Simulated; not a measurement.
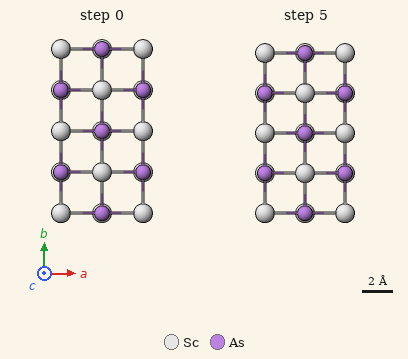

The structure of a crystal of ScAs (set up in Fm-3m) before (left) and after (right) a relaxation, at one scale.

A ball-and-stick model of the conventional cell (4 times the calculation's cell), repeated 1 × 2 × 1 with one cell outlined, seen along the c axis. Lengths and directions refer to the drawn axes.

Level of theory: DFT LDA, scalar-relativistic, plane waves, PAW. Set-up: plane-wave cutoff 420 eV; k-point mesh 14 × 14 × 14; occupations gaussian; smearing width 0.1 eV; no spin polarisation; cell and atoms relaxed; force threshold 0.005 eV/Å; at most 80 steps.

Q: Describe what moved and what it gained.

A: No atom moves by more than 0.005 Å relative to the cell. The drawn cell changes as follows: a = b = c 5.487 → 5.354 Å (−2.4 %); the volume changes by −7.1 %. Near-neighbour distances that change, for instance: As–Sc 2.744 → 2.677 Å. The space group stays Fm-3m (No. 225). The energy falls by 61.2 meV per cell of the calculation in 4 accepted moves (5 points after the start). All forces vanish by symmetry, so only the cell relaxes. The pressure goes from −6.29 to −0.01 GPa. The SCF was repeated once at an unchanged geometry on a basis and grid sized afresh for the cell, which shifted the energy by 0.3 meV per cell of the calculation at most. The run took about 50 core-seconds on a shared host.
